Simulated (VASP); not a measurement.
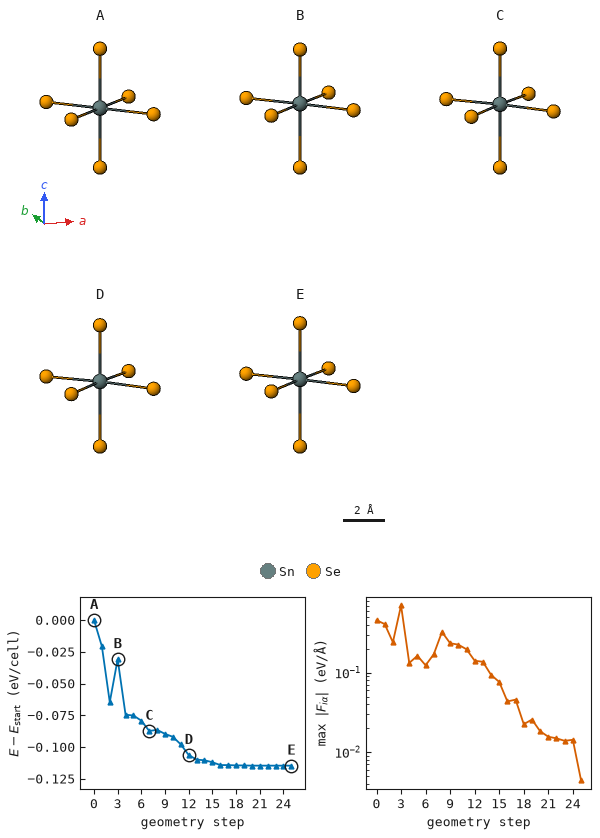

Frames of a relaxation of a slab of composition SnSe, marked on the history of the run. A ball-and-stick model of the atoms within 4.2 Å of the atom that moves most (axes of the 2 × 2 repeat of the cell, outlined in the plane, without the vacuum), seen slightly off an axis.

The run lets the atoms move in a fixed cell. 4 atoms are held fixed.

All numbers below come from VASP 6.6.1, Kohn-Sham DFT of a periodic cell, RPBE, VASP PAW PBE potentials, recommended.

Input
```
SYSTEM = SnSe
ALGO = Fast ; DIPOL = 0.5 0.5 0.500
EDIFF = 1E-6 ; EDIFFG = -0.005
ENCUT = 520 ; GGA = RP
IBRION = 2 ; IDIPOL = 3
ISIF = 2 ; ISMEAR = -1
LASPH = .True. ; LCHARG = .False.
LDIPOL = .True. ; LREAL = .False.
LWAVE = .False. ; NELM = 80
NSW = 40 ; PREC = Accurate
SIGMA = 0.05
```

Run as
```bash
cat potpaw_PBE.64/Sn_d/POTCAR potpaw_PBE.64/Se/POTCAR > POTCAR
mpirun -np 1 vasp_std > vasp.out
```

### What happens along the run?

A Sn atom moves most: 0.39 Å along the normal (+c). By element the largest moves are Sn 0.39 Å, Se 0.37 Å. The cell doesn't change. Near-neighbour distances that change, for instance: Se–Sn 3.010 → 3.402 Å, Se–Sn 3.010 → 2.844 Å. The energy falls by 0.115 eV per cell of the calculation in 25 geometry steps. Largest force component left free by the constraints: 0.46 eV/Å at the start, 0.0044 eV/Å at the end. It ran on 1 thread of Intel(R) Xeon(R) Platinum 8488C (Sapphire Rapids), with other jobs on the host. From step 0 to 3: a Sn atom moves most (0.22 Å), energy −30.8 meV per cell of the calculation. From step 3 to 7: a Sn atom moves most (0.10 Å), energy −56.5 meV per cell of the calculation. From step 7 to 12: a Se atom moves most (0.11 Å), energy −19.0 meV per cell of the calculation. From step 12 to 25: a Se atom moves most (0.14 Å), energy −8.4 meV per cell of the calculation.

The RPBE relaxation behind this (8 atoms in its input) needed 36 min (wall time) on one MPI rank of Intel Xeon Platinum 8488C (Sapphire Rapids). The machine was shared with other jobs, which can slow a run.
